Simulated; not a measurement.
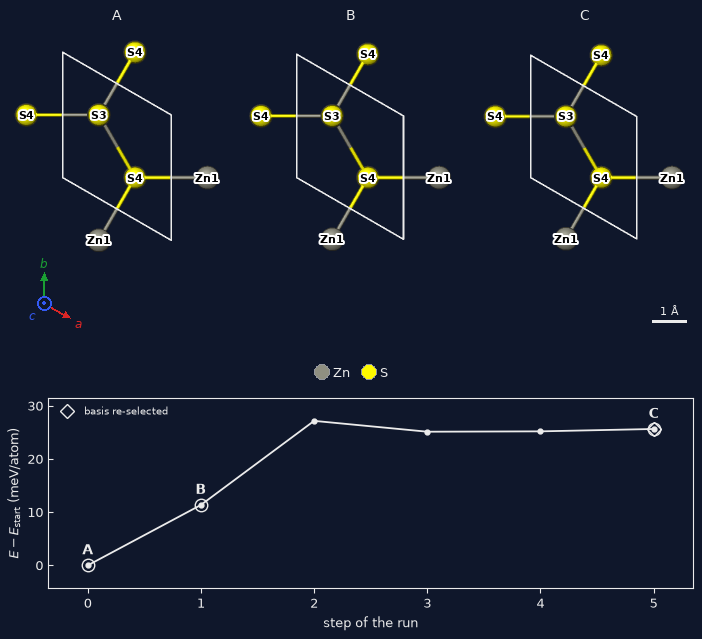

Frames of a relaxation of a crystal of ZnS (set up in P6_3mc), marked on the history of the run. A ball-and-stick model of the cell of the calculation, seen along the c axis.

Case: relaxed at 7 GPa.

Theory: DFT LDA, scalar-relativistic, plane waves, PAW. Settings: plane-wave cutoff 420 eV; k-point mesh 12 × 12 × 6; occupations fixed; target pressure 7 GPa; no spin polarisation; cell and atoms relaxed; force threshold 0.001 eV/Å; at most 60 steps.

Question: Describe the path.

Answer: The atoms keep their places relative to the cell (all moves are under 0.005 Å). Cell: a = b 3.738 → 3.648 Å (−2.4 %), c 6.143 → 6.015 Å (−2.1 %). Volume −6.7 %. Among the contacts that change: S–Zn 2.296 → 2.242 Å. The space group stays P6_3mc (No. 186). The energy rises by 25.7 meV per atom in 4 accepted moves (5 points after the start). With the target pressure of 7 GPa, the enthalpy E + pV changes by −29.1 meV per atom. Largest force component: 0.00015 eV/Å at the start, 0.00076 eV/Å at the end. Pressure: 0.00 GPa at the start and 6.99 GPa at the end. The SCF was repeated once at an unchanged geometry on a basis and grid sized afresh for the cell, which shifted the energy by 0.4 meV per atom at most. Cost: 2.6 min on 1 thread of Intel(R) Xeon(R) Processor @ 2.50GHz (Skylake/Cascade Lake), with other jobs on the host, peak memory 0.45 GiB. Energy changes below include the shifts from bases selected anew. From step 0 to 1: volume −4.6 %, energy +11.4 meV per atom. From step 1 to 5: volume −2.2 %, energy +14.3 meV per atom.

| step | E − E(0), meV/atom | largest force component, eV/Å | pressure, GPa | volume, Å³/atom | note |
| --- | --- | --- | --- | --- | --- |
| 0 | 0.00 | 0.0002 | 0.00 | 18.586 |  |
| 1 | 11.37 | 0.0107 | 4.54 | 17.724 |  |
| 2 | 27.18 | 0.0129 | 7.30 | 17.289 |  |
| 3 | 25.14 | 0.0071 | 6.99 | 17.335 |  |
| 4 | 25.20 | 0.0008 | 7.00 | 17.334 |  |
| 5 | 25.65 | 0.0008 | 6.99 | 17.334 | same geometry, new basis |
